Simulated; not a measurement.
A periodic structure is given below.

```cif
data_structure
_symmetry_space_group_name_H-M 'P 1'
_symmetry_Int_Tables_number 1
_cell_length_a 2.8046
_cell_length_b 2.8046
_cell_length_c 2.8046
_cell_angle_alpha 90.000
_cell_angle_beta 90.000
_cell_angle_gamma 90.000
_cell_volume 22.06
loop_
_atom_site_label
_atom_site_type_symbol
_atom_site_fract_x
_atom_site_fract_y
_atom_site_fract_z
_atom_site_occupancy
Co1 Co 0.00000 0.00000 0.00000 1
Co2 Co 0.50000 0.50000 0.50000 1
```

> Summarise the structure in words.

The element is cobalt. The atoms follow space group Im-3m (No. 229); the Bravais lattice is body-centred cubic. The structure is of the kind named body-centred cubic (W type). The cell holds two atoms. Co is coordinated by eight Co in a cubic arrangement at 2.43 Å. The bonds build a three-dimensional framework.

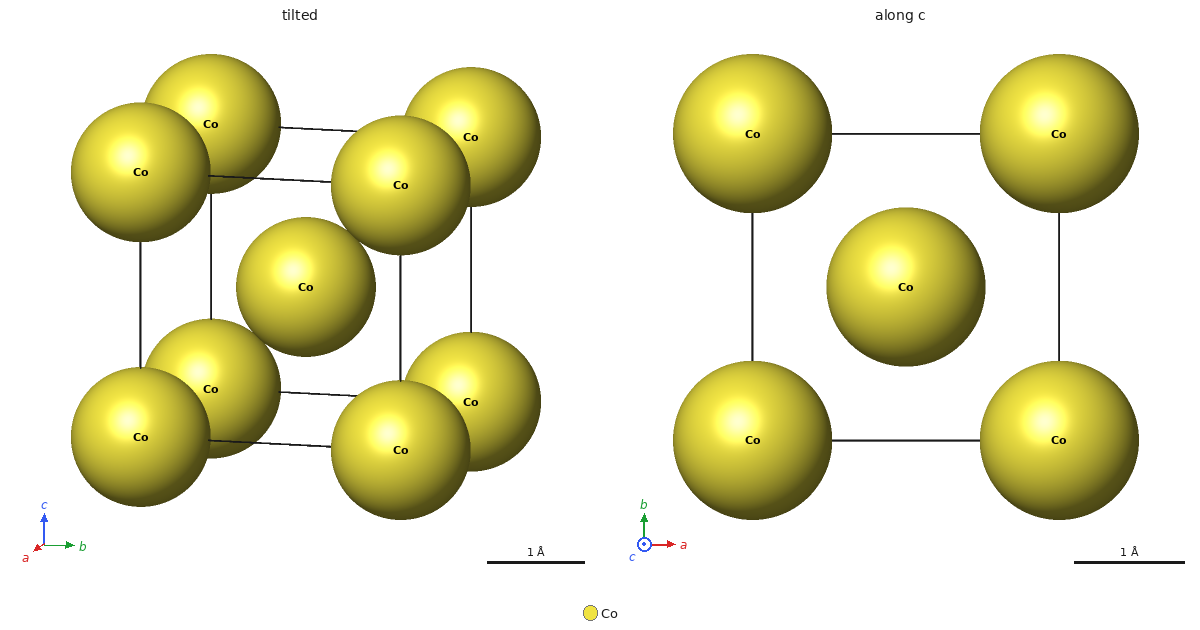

The figure gives a spheres-only picture of the atoms, viewed slightly off an axis and along the c axis. Thin lines show the conventional unit cell, with boundary atoms drawn in all their periodic places. Colours: cobalt yellow.

The model was built from a structure based on an entry of the Materials Project. Earlier steps of the study may have refined or changed the cell and positions. It went into a calculation with the program.

Cost: a run of the PBE single point behind this needed 0.83 s on 2 threads of Arm Neoverse V1. The command was `dft run input.yaml --threads 2 --pin off --max-ram 5120MiB --backend cpu --events-out ev --progress --plain --runs-dir out`. The host was shared, so the time is rough. The program was a development build.
